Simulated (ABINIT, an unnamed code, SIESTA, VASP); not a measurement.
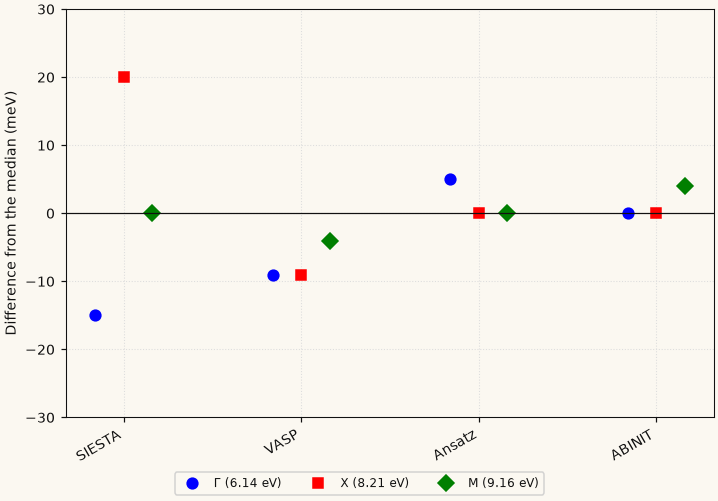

Lowest conduction level at each named k point, counted from the valence-band top at R, for cubic perovskite-type KCaF₃, space group Pm-3m, 5 atoms in the cell; cubic a = 4.482 Å. Four programs ran PBE (no spin polarisation, no spin-orbit coupling) on the same cell and 6×6×6 k mesh. The plot shows each result less the median of the plane-wave runs, which the legend gives.

What spread should one expect between these programs?

The plane-wave programs (unnamed code, ABINIT and VASP) agree within 14 meV at these points.

| program | kind | valence electrons | Γ (eV) | X (eV) | M (eV) |
| --- | --- | --- | --- | --- | --- |
| SIESTA | local basis | 40 | 6.125 | 8.226 | 9.163 |
| VASP | plane waves | 40 | 6.131 | 8.197 | 9.159 |
| unnamed code | plane waves | 40 | 6.145 | 8.206 | 9.163 |
| ABINIT | plane waves | 40 | 6.140 | 8.206 | 9.167 |

Settings. PseudoDojo 0.4 standard (PBE files), Fermi-Dirac smearing of 0.05 eV (SIESTA). VASP PAW PBE potentials, release 64 (Ca_sv, K_sv, F), 520 eV cutoff, Fermi-Dirac smearing of 0.05 eV (VASP). Unnamed-code PAW, 420 eV cutoff, Fermi-Dirac smearing of 0.05 eV (unnamed code). JTH PAW PBE v2.0, 626 eV cutoff, Fermi-Dirac smearing of 0.05 eV (ABINIT 10.8.3 (patched build)).

LDA, GGA and most meta-GGA functionals understate gaps. The cell comes from a database of computed structures, and whether it is the stable form of this composition wasn't checked. SIESTA: the basis of atomic orbitals isn't converged, which shifts gaps and empty levels.

Time and hardware:

- unnamed code: 1.6 s of wall time on 2 threads of an Arm Neoverse V1, started by `dft run input.yaml --threads 2 --pin off --max-ram 5120MiB --backend cpu --events-out ev --progress --plain --runs-dir out`.
- ABINIT: 1 thread of an Arm Neoverse V2, started by `abinit run.abi > log 2>&1`.
- VASP: 1 core of an Intel Xeon Platinum 8559C (Emerald Rapids), started by `mpirun -np 1 vasp_std > vasp.out`.
- SIESTA: 1 thread of an AMD EPYC 9R45 (Zen 5), started by `siesta < KCaF3.fdf > KCaF3.out 2>&1`.

Each time is that of a single run on a host shared with other jobs, which can slow it. A run may also have computed things that aren't shown. The unnamed code was a development build.
